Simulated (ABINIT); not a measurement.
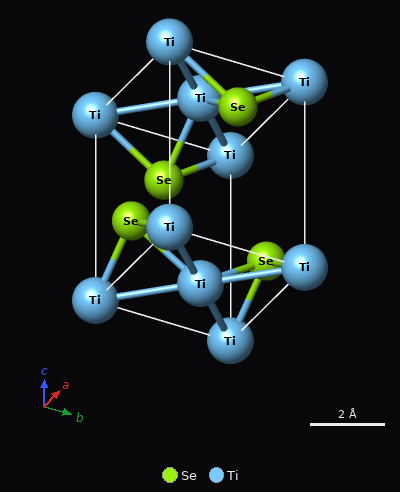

**Figure 1.** The input geometry (ball-and-stick view of the cell of the calculation, seen at an oblique angle). An atom can appear more than once, as a periodic image.

# Single-point calculation of TiSe

The run: single-point calculation of TiSe (4 atoms in the cell). Method and program: Kohn-Sham DFT of a periodic cell, PBEsol, JTH PAW PBE v2.0, no spin polarisation (ABINIT 10.8.3).

The structure derives from a Materials Project entry.

## Input file
```
# Pseudopotentials
pp_dirpath "./"
pseudos "Se.GGA_PBE-JTH.xml, Ti.GGA_PBE-JTH.xml"

# Structure
acell 4.178357 4.178357 5.984423 Angstrom
rprim
     1.0000000000     0.0000000000     0.0000000000
     0.0000000000     1.0000000000     0.0000000000
     0.0000000000     0.0000000000     1.0000000000
ntypat 2
znucl 34 22
natom 4
typat 1 1 2 2
xred
     0.0029870000     0.5039500000     0.7609760000
     0.4927440000    -0.0047480000     0.2369490000
    -0.0016240000    -0.0001860000     0.0038630000
     0.5008250000     0.5029850000     0.0057020000
chkprim 0
chksymtnons 0
tolsym 1.0e-6

# Plane-wave basis
ecut 408.170794 eV
pawecutdg 30.0
pawxcdev 0

# k points
kptopt 1
ngkpt 7 7 5
nshiftk 1
shiftk 0.0 0.0 0.0

# Exchange and correlation
ixc -116133

# Bands and occupations
nband 22
occopt 3
tsmear 0.00183747

# SCF cycle
nstep 100
tolvrs 1.0e-9

# Output
iomode 3
prtwf 0
prteig 0
prtebands 0
enunit 1
prtden 1
prtvha 1
prtvclmb 1
prtpot 1
```

Command:
```bash
abinit run.abi > log 2>&1
```

## What the program printed
```
.Version 10.8.3 of ABINIT
 Symmetries : space group P1 (#  1); Bravais aP (primitive triclinic)
================================================================================
 Values of the parameters that define the memory need of the present run
     intxc =       0    ionmov =       0      iscf =      17    lmnmax =      18
     lnmax =       6     mgfft =      40  mpssoang =       3    mqgrid =    3001
     natom =       4  nloc_mem =       2    nspden =       1   nspinor =       1
    nsppol =       1      nsym =       1    n1xccc =       1    ntypat =       2
    occopt =       3   xclevel =       2
       mpw =        1976          nfft =       36000          nkpt =         123
 PAW method is used; the additional fine FFT grid is defined by:
   mgfftf=        60    nfftf =     96000
================================================================================
================================================================================

--------------------------------------------------------------------------------
------------- Echo of variables that govern the present computation ------------
--------------------------------------------------------------------------------
 -outvars: echo values of preprocessed input variables --------
            acell      7.8959503863E+00  7.8959503863E+00  1.1308920492E+01 Bohr
              amu      7.89600000E+01  4.78800000E+01
          chkprim           0
      chksymtnons           0
             ecut      1.50000000E+01 Hartree
           enunit           1
                       outvar_i_n : Printing only first  50 k-points.
              ixc     -116133
                       outvar_i_n : Printing only first  50 k-points.
         kptrlatt        7    0    0      0    7    0      0    0    5
          kptrlen      5.52716527E+01
            natom           4
            nband          22
            ngfft          30      30      40
          ngfftdg          40      40      60
             nkpt         123
            nstep         100
             nsym           1
           ntypat           2
                       prtocc : prtvol=0, do not print more k-points.
           occopt           3
        pawecutdg      3.00000000E+01 Hartree
         pawxcdev           0
        prtebands           0
           prteig           0
           prtpot           1
         prtvclmb           1
           prtvha           1
            prtwf           0
          spgroup           1
           tolsym      1.00000000E-06
           tolvrs      1.00000000E-09
           tsmear      1.83747000E-03 Hartree
            typat      1  1  2  2
           useylm           1
                       outvars : Printing only first  50 k-points.
           xangst      1.2480752359E-02  2.1056830102E+00  4.5540022768E+00
                       2.0588603416E+00 -1.9838839036E-02  1.4180030454E+00
                      -6.7856517680E-03 -7.7717440200E-04  2.3117826049E-02
                       2.0926256445E+00  2.1016508956E+00  3.4123179946E-02
            xcart      2.3585203804E-02  3.9791641972E+00  8.6058170800E+00
                       3.8906821771E+00 -3.7489972434E-02  2.6796374016E+00
                      -1.2823023427E-02 -1.4686467718E-03  4.3686359859E-02
                       3.9544893522E+00  3.9715446050E+00  6.4483464643E-02
             xred      2.9870000000E-03  5.0395000000E-01  7.6097600000E-01
                       4.9274400000E-01 -4.7480000000E-03  2.3694900000E-01
                      -1.6240000000E-03 -1.8600000000E-04  3.8630000000E-03
                       5.0082500000E-01  5.0298500000E-01  5.7020000000E-03
            znucl       34.00000   22.00000

================================================================================

 chkinp: Checking input parameters for consistency.

================================================================================
== DATASET  1 ==================================================================

--- !DatasetInfo
iteration_state: {dtset: 1, }
dimensions: {natom: 4, nkpt: 123, mband: 22, nsppol: 1, nspinor: 1, nspden: 1, mpw: 1976, }
cutoff_energies: {ecut:  15.0, pawecutdg:  30.0, }
electrons: {nelect:   3.60000000E+01, charge:   0.00000000E+00, occopt:   3.00000000E+00, tsmear:   1.83747000E-03, }
meta: {optdriver: 0, ionmov: 0, optcell: 0, iscf: 17, paral_kgb: 0, }
...

 Real(R)+Recip(G) space primitive vectors, cartesian coordinates (Bohr,Bohr^-1):
 R(1)=  7.8959504  0.0000000  0.0000000  G(1)=  0.1266472  0.0000000  0.0000000
 R(2)=  0.0000000  7.8959504  0.0000000  G(2)=  0.0000000  0.1266472  0.0000000
 R(3)=  0.0000000  0.0000000 11.3089205  G(3)=  0.0000000  0.0000000  0.0884258
 Unit cell volume ucvol=  7.0506632E+02 bohr^3
 Angles (23,13,12)=  9.00000000E+01  9.00000000E+01  9.00000000E+01 degrees

 Coarse grid specifications (used for wave-functions):

 getcut: wavevector=  0.0000  0.0000  0.0000  ngfft=  30  30  40
         ecut(hartree)=     15.000   => boxcut(ratio)=   2.02875

 Fine grid specifications (used for densities):

 getcut: wavevector=  0.0000  0.0000  0.0000  ngfft=  40  40  60
         ecut(hartree)=     30.000   => boxcut(ratio)=   2.05461

--- Pseudopotential description ------------------------------------------------
- pspini: atom type   1  psp file is ./Se.GGA_PBE-JTH.xml
 Pseudopotential format is: paw10
 basis_size (lnmax)=  4 (lmn_size=  8), orbitals=   0   0   1   1
 Spheres core radius: rc_sph= 2.21132333
 Shapefunction is BESSEL type: shapef(r,l)=aa(1,l)*jl(q(1,l)*r)+aa(2,l)*jl(q(2,l)*r)
 Radius for shape functions =  2.00656599
 Compensation charge density is not taken into account in XC energy/potential

- pspini: atom type   2  psp file is ./Ti.GGA_PBE-JTH.xml
 Pseudopotential format is: paw10
 basis_size (lnmax)=  6 (lmn_size= 18), orbitals=   0   0   1   1   2   2
 Spheres core radius: rc_sph= 2.30802695
 Shapefunction is BESSEL type: shapef(r,l)=aa(1,l)*jl(q(1,l)*r)+aa(2,l)*jl(q(2,l)*r)
 Radius for shape functions =  2.01037111
 Compensation charge density is not taken into account in XC energy/potential

   4.08169200E+03                                ecore*ucvol(ha*bohr**3)
--------------------------------------------------------------------------------

================================================================================

--- !BeginCycle
iteration_state: {dtset: 1, }
solver: {iscf: 17, nstep: 100, nline: 4, wfoptalg: 10, }
tolerances: {tolvrs: 1.00E-09, }
...

     iter   Etot(hartree)      deltaE(h)  residm     nres2
 ETOT  1  -133.24320235461    -1.332E+02 6.041E+00 6.931E+00
 ETOT  2  -136.48214460013    -3.239E+00 1.348E-01 2.711E+00
 ETOT  3  -136.49114597471    -9.001E-03 1.111E-01 7.954E+00
 ETOT  4  -136.47021747229     2.093E-02 5.828E-02 5.321E-01
 ETOT  5  -136.46902522036     1.192E-03 3.316E-02 1.962E-01
 ETOT  6  -136.46813564522     8.896E-04 9.054E-03 3.029E-02
 ETOT  7  -136.46818633024    -5.069E-05 6.192E-03 1.963E-02
 ETOT  8  -136.46819382913    -7.499E-06 4.335E-03 3.680E-03
 ETOT  9  -136.46819314070     6.884E-07 1.153E-03 3.909E-04
 ETOT 10  -136.46820134325    -8.203E-06 4.087E-03 7.622E-05
 ETOT 11  -136.46820279730    -1.454E-06 2.040E-03 3.251E-05
 ETOT 12  -136.46820294739    -1.501E-07 2.337E-03 1.205E-06
 ETOT 13  -136.46820296452    -1.713E-08 6.858E-04 1.363E-07
 ETOT 14  -136.46820296680    -2.284E-09 1.222E-04 3.531E-08
 ETOT 15  -136.46820296735    -5.463E-10 5.314E-04 2.999E-09
 ETOT 16  -136.46820296741    -5.747E-11 1.126E-04 6.222E-10

 At SCF step   16       nres2   =  6.22E-10 < tolvrs=  1.00E-09 =>converged.

 Cartesian components of stress tensor (hartree/bohr^3)
  sigma(1 1)=  9.21291250E-05  sigma(3 2)= -2.97985970E-05
  sigma(2 2)=  7.95490306E-05  sigma(3 1)= -2.13530359E-05
  sigma(3 3)=  5.87389223E-05  sigma(2 1)=  7.64038671E-07

--- !ResultsGS
iteration_state: {dtset: 1, }
comment   : Summary of ground state results
lattice_vectors:
- [  7.8959504,   0.0000000,   0.0000000, ]
- [  0.0000000,   7.8959504,   0.0000000, ]
- [  0.0000000,   0.0000000,  11.3089205, ]
lattice_lengths: [   7.89595,    7.89595,   11.30892, ]
lattice_angles: [ 90.000,  90.000,  90.000, ] # degrees, (23, 13, 12)
lattice_volume:   7.0506632E+02
convergence: {deltae: -5.747E-11, res2:  6.222E-10, residm:  1.126E-04, diffor: null, }
etotal    :  -1.36468203E+02
entropy   :   0.00000000E+00
fermie    :   9.01743087E-02
cartesian_stress_tensor: # hartree/bohr^3
- [  9.21291250E-05,   7.64038671E-07,  -2.13530359E-05, ]
- [  7.64038671E-07,   7.95490306E-05,  -2.97985970E-05, ]
- [ -2.13530359E-05,  -2.97985970E-05,   5.87389223E-05, ]
pressure_GPa:  -2.2597E+00
xred      :
- [  2.9870E-03,   5.0395E-01,   7.6098E-01, Se]
- [  4.9274E-01,  -4.7480E-03,   2.3695E-01, Se]
- [ -1.6240E-03,  -1.8600E-04,   3.8630E-03, Ti]
- [  5.0082E-01,   5.0299E-01,   5.7020E-03, Ti]
cartesian_forces: # hartree/bohr
- [ -1.56610419E-03,  -2.44634743E-03,   9.86647382E-03, ]
- [  4.23016427E-03,   5.59913965E-03,   1.51606231E-03, ]
- [ -2.81056404E-03,   2.86940512E-03,  -4.89952006E-03, ]
- [  1.46503971E-04,  -6.02219734E-03,  -6.48301607E-03, ]
force_length_stats: {min:   6.33545995E-03, max:   1.02851643E-02, mean:   8.16242805E-03, }
...

 Integrated electronic density in atomic spheres:
 ------------------------------------------------
 Atom  Sphere_radius  Integrated_density
    1        2.21132          4.01172863
    2        2.21132          4.04464371
    3        2.30803         10.21436888
    4        2.30803         10.21519351

================================================================================

 ----iterations are completed or convergence reached----

 Mean square residual over all n,k,spin=   19.039E-08; max=  11.260E-05
 reduced coordinates (array xred) for    4 atoms
       0.002987000000      0.503950000000      0.760976000000
       0.492744000000     -0.004748000000      0.236949000000
      -0.001624000000     -0.000186000000      0.003863000000
       0.500825000000      0.502985000000      0.005702000000
 rms dE/dt=  4.8351E-02; max dE/dt=  7.3073E-02; dE/dt below (all hartree)
    1       0.012332979870      0.019386045902     -0.111822416066
    2      -0.033434068309     -0.044140720985     -0.017388276270
    3       0.022159173091     -0.022586872562      0.055165034600
    4      -0.001189689228      0.047620779384      0.073072665131

 cartesian coordinates (angstrom) at end:
    1      0.01248075235900     2.10568301015000     4.55400227684800
    2      2.05886034160800    -0.01983883903600     1.41800304542700
    3     -0.00678565176800    -0.00077717440200     0.02311782604900
    4      2.09262564452500     2.10165089564500     0.03412317994600

 cartesian forces (hartree/bohr) at end:
    1     -0.00156610419380    -0.00244634743406     0.00986647381577
    2      0.00423016426539     0.00559913965479     0.00151606230952
    3     -0.00281056404229     0.00286940512392    -0.00489952005520
    4      0.00014650397070    -0.00602219734466    -0.00648301607009
 frms,max,avg= 4.7939509E-03 9.8664738E-03   4.167E-06 -8.841E-06  2.151E-05 h/b

 cartesian forces (eV/Angstrom) at end:
    1     -0.08053231558312    -0.12579624290987     0.50735448265203
    2      0.21752379243829     0.28791933733312     0.07795905843128
    3     -0.14452501392695     0.14755074399942    -0.25194345105119
    4      0.00753353707178    -0.30967383842267    -0.33337009003212
 frms,max,avg= 2.4651486E-01 5.0735448E-01   2.143E-04 -4.546E-04  1.106E-03 e/A
 length scales=  7.895950386270  7.895950386270 11.308920491583 bohr
              =  4.178357000000  4.178357000000  5.984423000000 angstroms
 Fermi (or HOMO) energy (eV) =   2.45377   Average Vxc (eV)=  -9.02819
 Eigenvalues (   eV  ) for nkpt= 123  k points:
 kpt#   1, nband= 22, wtk=  0.00408, kpt=  0.0000  0.0000  0.0000 (reduced coord)
 -54.49184  -54.41959  -31.07764  -30.99076  -30.91894  -30.91832  -30.62825  -30.62742
 -11.62869  -10.97498   -2.59096   -1.46748   -1.40808   -1.39275   -0.89421   -0.88556
   1.14372    3.15843    3.24296    3.53931    3.82952    4.22376
 prteigrs : prtvol=0 or 1, do not print more k-points.

--- !EnergyTerms
iteration_state     : {dtset: 1, }
comment             : Components of total free energy in Hartree
kinetic             :  2.24099037879283E+01
hartree             :  5.24155379272524E+01
xc                  : -1.89208160784791E+01
Ewald energy        : -6.93691638099166E+01
psp_core            :  5.78908941627090E+00
local_psp           : -1.35079223860186E+02
PAW spherical_terms :  6.28766299789391E+00
internal            : -1.36467009619236E+02
'-kT*entropy'       : -1.19159211426203E-03
total_energy        : -1.36468201211351E+02
total_energy_eV     : -3.71348893345631E+03
...

--- !EnergyTermsDC
iteration_state     : {dtset: 1, }
comment             : '"Double-counting" decomposition of free energy'
band_energy         : -2.36342561961909E+01
Ewald energy        : -6.93691638099166E+01
psp_core            :  5.78908941627090E+00
xc_dc               : -5.69429309401616E+01
PAW spherical_terms :  7.69025015470634E+00
internal            : -1.36467011375292E+02
'-kT*entropy'       : -1.19159211426203E-03
total_energy_dc     : -1.36468202967406E+02
total_energy_dc_eV  : -3.71348898124102E+03
...

--- !EnergyTermsWithPAWCore
iteration_state     : {dtset: 1, }
comment             : 'Components of total free energy, including PAW core contributions'
Total energy        : -6.56273674778970E+03
Total energy DC     : -6.56273674954575E+03
Total energy (eV)   : -1.78581164474799E+05
Total energy DC (eV): -1.78581164522583E+05
...

 Cartesian components of stress tensor (hartree/bohr^3)
  sigma(1 1)=  9.21291250E-05  sigma(3 2)= -2.97985970E-05
  sigma(2 2)=  7.95490306E-05  sigma(3 1)= -2.13530359E-05
  sigma(3 3)=  5.87389223E-05  sigma(2 1)=  7.64038671E-07

-Cartesian components of stress tensor (GPa)         [Pressure= -2.2597E+00 GPa]
- sigma(1 1)=  2.71053244E+00  sigma(3 2)= -8.76704991E-01
- sigma(2 2)=  2.34041328E+00  sigma(3 1)= -6.28228005E-01
- sigma(3 3)=  1.72815876E+00  sigma(2 1)=  2.24787938E-02

== END DATASET(S) ==============================================================
================================================================================

 -outvars: echo values of variables after computation  --------
            acell      7.8959503863E+00  7.8959503863E+00  1.1308920492E+01 Bohr
           etotal     -1.3646820297E+02
            fcart     -1.5661041938E-03 -2.4463474341E-03  9.8664738158E-03
                       4.2301642654E-03  5.5991396548E-03  1.5160623095E-03
                      -2.8105640423E-03  2.8694051239E-03 -4.8995200552E-03
                       1.4650397070E-04 -6.0221973447E-03 -6.4830160701E-03
           strten      9.2129124982E-05  7.9549030616E-05  5.8738922288E-05
                      -2.9798596963E-05 -2.1353035884E-05  7.6403867130E-07
           xangst      1.2480752359E-02  2.1056830102E+00  4.5540022768E+00
                       2.0588603416E+00 -1.9838839036E-02  1.4180030454E+00
                      -6.7856517680E-03 -7.7717440200E-04  2.3117826049E-02
                       2.0926256445E+00  2.1016508956E+00  3.4123179946E-02
             xred      2.9870000000E-03  5.0395000000E-01  7.6097600000E-01
                       4.9274400000E-01 -4.7480000000E-03  2.3694900000E-01
                      -1.6240000000E-03 -1.8600000000E-04  3.8630000000E-03
                       5.0082500000E-01  5.0298500000E-01  5.7020000000E-03
 Calculation completed.
```

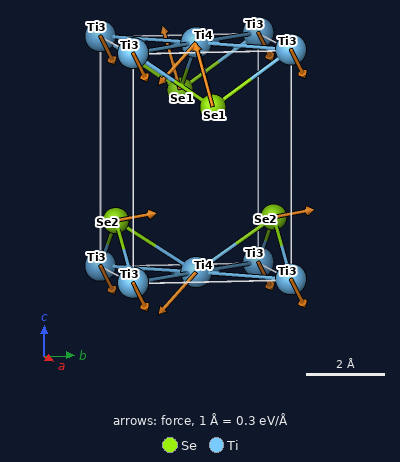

**Figure 2.** Forces on the atoms as orange arrows (ball-and-stick view of the cell of the calculation, seen slightly off an axis; atoms are numbered from 1 in the order of the input). The largest act on Se1 (0.53 eV/Å); Ti4 (0.46 eV/Å); Se2 (0.37 eV/Å); Ti3 (0.33 eV/Å). The geometry is not a stationary point of this energy.

## Results in brief

| quantity | value |
| --- | --- |
| outcome | converged |
| space group (tolerance 0.01 Å) | P1 (1) |
| electrons treated | 36 |
| free energy | −3713.4890 eV |
| Fermi energy | 2.454 eV |
| gap on the k-point mesh | none (metallic) |
| pressure | −2.26 GPa |
| largest force (length of the vector) | 0.529 eV/Å |
| hardware | 1 thread of Arm Neoverse V2, 24 GiB of memory available, shared host |
| wall time | 3.6 min |
| peak memory | 0.27 GiB |
